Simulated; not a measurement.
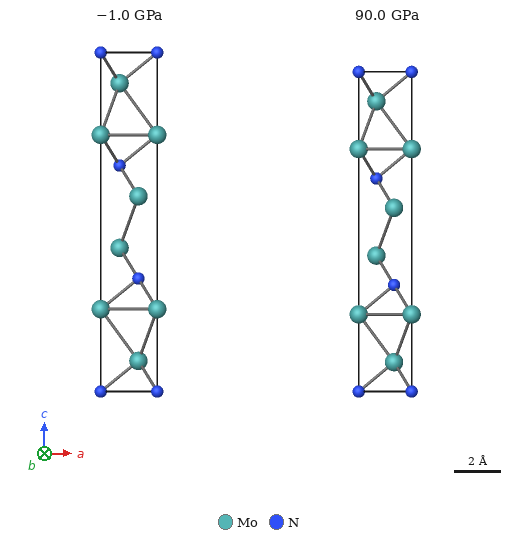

Crystalline Mo₂N (set up in R-3m), relaxed (cell and atoms) at several target pressures. The picture shows the first and the last member. The picture is a ball-and-stick view of the conventional cell (3 times the calculation's cell), seen along the b axis. Lengths and directions refer to the drawn axes.

Computed with an electronic-structure code: DFT r2SCAN, scalar-relativistic, plane waves, PAW. Settings: plane-wave cutoff 500 eV; k-point mesh 18 × 18 × 18; occupations gaussian; smearing width 0.1 eV; no spin polarisation; cell and atoms relaxed; force threshold 0.008 eV/Å.

```tsv
pressure (GPa)	volume (Å³/atom)	a (Å)	c (Å)
−1.0	11.992	2.884	14.987
0.0	11.955	2.881	14.973
1.0	11.918	2.877	14.959
4.0	11.812	2.869	14.915
12.0	11.553	2.847	14.808
25.0	?	?	?
50.0	10.611	2.765	14.422
90.0	9.923	2.701	14.131
```

Q: One row is withheld. What does the calculation give there?

A: Murnaghan's form V = V₀(1 + B′P/B₀)^(−1/B′), with V₀ = 11.955 Å³ from the row at zero pressure, fits the other rows with B₀ = 329 GPa and B′ = 3.90 (largest miss 0.002 Å³). At 25.0 GPa it gives 11.955 × (1 + 3.90 × 25.0/329)^(−1/3.90) = 11.185 Å³ per atom. The calculation gives 11.183 Å³/atom (a = 2.816 Å, c = 14.658 Å). The estimate is 0.002 Å³/atom too high. From the first member to the last: Mo–Mo 2.826 → 2.625 Å, Mo–Mo 2.884 → 2.701 Å, Mo–Mo 3.182 → 3.031 Å.

The whole series:

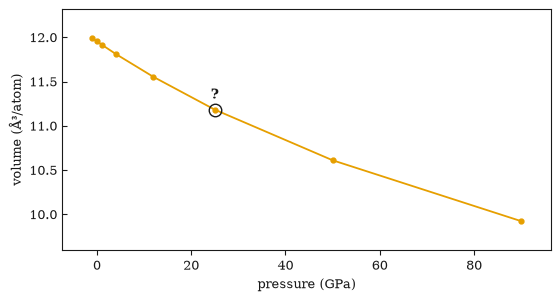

Whether another phase lies lower wasn't checked.

Timing: 8 of the runs behind this (inputs of 3 atoms) needed 2.7 to 4.1 min of wall time each (median 3.4 min), on one thread of Intel Xeon Platinum 8259CL (Skylake/Cascade Lake) or Intel Xeon Platinum 8488C (Sapphire Rapids). Of these: r2SCAN cell relaxation, 4.1 min. Launch command: `dft run input.yaml --threads 1 --pin off --max-ram 2560MiB --backend cpu --events-out ev --progress --plain --runs-dir out`. The hosts were shared, and the program was a development build.
